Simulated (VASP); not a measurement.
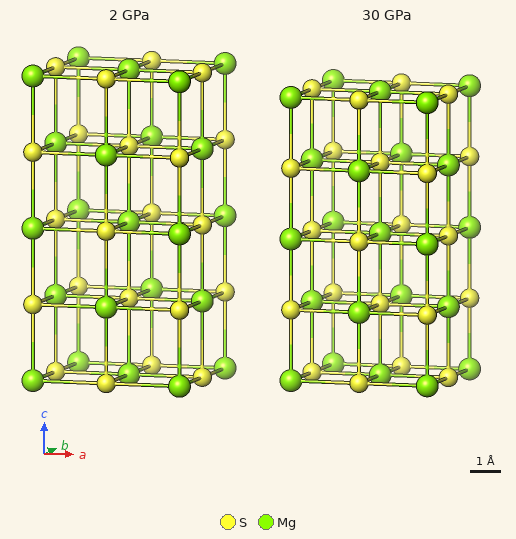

A crystal of MgS (set up in Fm-3m), relaxed (cell and atoms) at several target pressures. The picture shows the first and the last member. The picture is a ball-and-stick view of the conventional cell (4 times the calculation's cell), repeated 1 × 1 × 2 with one cell outlined, seen slightly off an axis. Lengths and directions refer to the drawn axes.

Computed with VASP 6.6.1: PBE, VASP PAW PBE potentials, recommended. Set-up: plane-wave cutoff 600 eV; k-point mesh 9 × 9 × 9; occupations fermi-dirac; smearing width 0.05 eV; no spin polarisation.

| pressure (GPa) | volume (Å³/atom) | a (Å) |
| --- | --- | --- |
| 2 | 17.366 | 5.179 |
| 5 | 16.788 | 5.121 |
| 10 | ? | ? |
| 20 | 14.831 | 4.914 |
| 30 | 13.960 | 4.816 |

### Estimate the missing row from the others, and compare with the calculation.

A parabola through three neighbouring rows (2, 5, 20) gives, with Lagrange weights, (−0.9259)(17.366) + (1.7778)(16.788) + (0.1481)(14.831) = 15.963 Å³/atom. The calculation gives 16.004 Å³/atom (a = 5.040 Å). The estimate is 0.041 Å³/atom too low. From the first member to the last: Mg–S 2.590 → 2.408 Å.

The whole series:

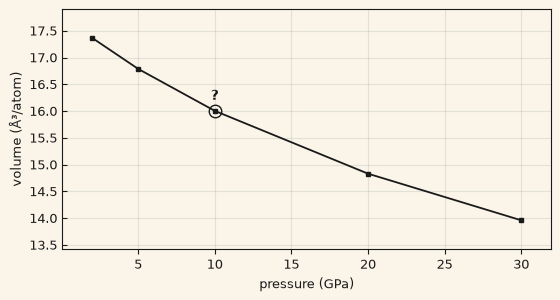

Timing: 5 timed runs behind this (PBE cell relaxation; inputs of 2 atoms) took 21 to 45 s of wall time each (median 33 s), on one MPI rank of Intel Xeon 6975P-C (Granite Rapids). Launch command: `mpirun -np 1 vasp_std > vasp.out`. The hosts were shared with other jobs, which can slow a run.
